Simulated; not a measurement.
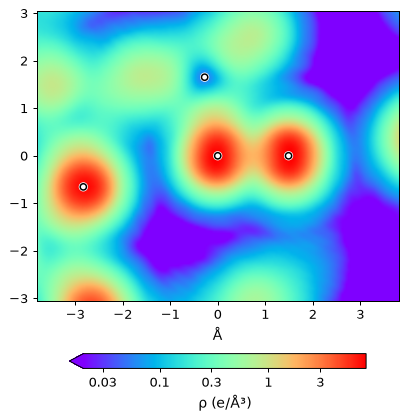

A point defect in SiO2, in a 48-site supercell (relaxed): valence pseudo-density, on a plane through the defect site (centre) and two of its neighbours; periodic copies of the defect may show near the edges. Circles mark nuclei.

Host space group I-42d; k mesh 2×2×2, Gaussian smearing of 0.05 eV; spin-polarised. The whole host distorts in the relaxation (its database cell isn't a minimum at this level), so more than the defect changes. Periodic copies of the defect are only 9.5 Å apart, so its states may overlap. The defect started at one place with small seeded moments; other sites and spin states weren't tried.

Level of theory: DFT PBE, scalar-relativistic, plane waves, PAW.

Question: Which defect is it: a silicon vacancy, interstitial Li or interstitial O?

Answer: Interstitial O: the cell holds an extra atom off the host sites. Counted by group (filled d shells left out), the cell holds 6 valence electrons more than the perfect one, and no moment.

Run times: 3.5 min (neutral defect) and 7.1 s (perfect supercell), on 4 threads of Arm Neoverse V1 (shared host).
